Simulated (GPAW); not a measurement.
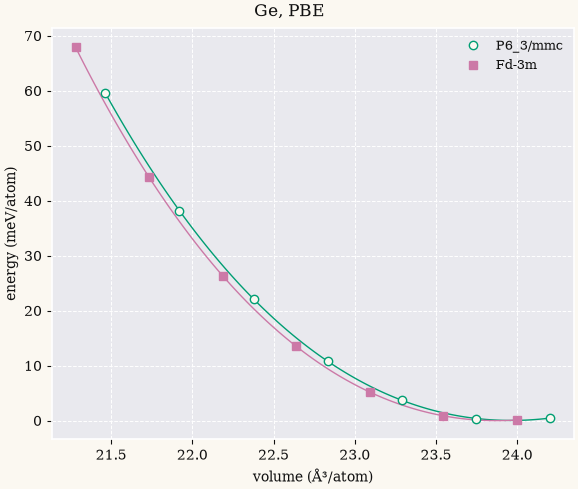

The plot gives the computed energy against volume, with one curve for each structure, for Ge. Each energy curve has its own zero, so the curves don't rank the structures.

Computed with GPAW 26.7.0: PAW DFT in plane waves, on a grid or in atomic orbitals, no spin polarisation; energies at scaled volumes of the given cell, shape and fractions fixed, counted from the fit's minimum, third-order Birch-Murnaghan fit. Level: PBE.

- occupations: Fermi–Dirac
- smearing width: 0.05 eV
- potentials: GPAW PAW data sets (gpaw data 1.2.1)

Settings that differ: P6_3/mmc: wave cutoff 600 eV, k mesh 8×8×4; Fd-3m: k mesh 8×8×8.

Tabulate the plotted points.

P6_3/mmc:
```json
{"volume (Å³/atom)": "21.46", "energy (meV/atom)": "59.65"}
{"volume (Å³/atom)": "21.92", "energy (meV/atom)": "38.19"}
{"volume (Å³/atom)": "22.38", "energy (meV/atom)": "22.12"}
{"volume (Å³/atom)": "22.83", "energy (meV/atom)": "10.81"}
{"volume (Å³/atom)": "23.29", "energy (meV/atom)": "3.67"}
{"volume (Å³/atom)": "23.75", "energy (meV/atom)": "0.33"}
{"volume (Å³/atom)": "24.20", "energy (meV/atom)": "0.45"}
```

Fd-3m:
```json
{"volume (Å³/atom)": "21.28", "energy (meV/atom)": "67.90"}
{"volume (Å³/atom)": "21.73", "energy (meV/atom)": "44.23"}
{"volume (Å³/atom)": "22.19", "energy (meV/atom)": "26.34"}
{"volume (Å³/atom)": "22.64", "energy (meV/atom)": "13.54"}
{"volume (Å³/atom)": "23.09", "energy (meV/atom)": "5.20"}
{"volume (Å³/atom)": "23.54", "energy (meV/atom)": "0.86"}
{"volume (Å³/atom)": "24.00", "energy (meV/atom)": "0.13"}
```

Limits of the calculation: grid eggbox errors (Fd-3m); the atomic fractions, and in a volume scan the shape, are frozen while scaling, which makes layered, chain and framework solids too stiff.

Of two timed runs behind this (PBE equation of state; inputs of 2 to 4 atoms), the shorter took 2.6 min of wall time and the longer 4.9 min, on one thread of Intel Xeon Platinum 8488C (Sapphire Rapids) or Intel Xeon at 2.5 GHz (Skylake/Cascade Lake). The hosts were shared with other jobs, which can slow a run.
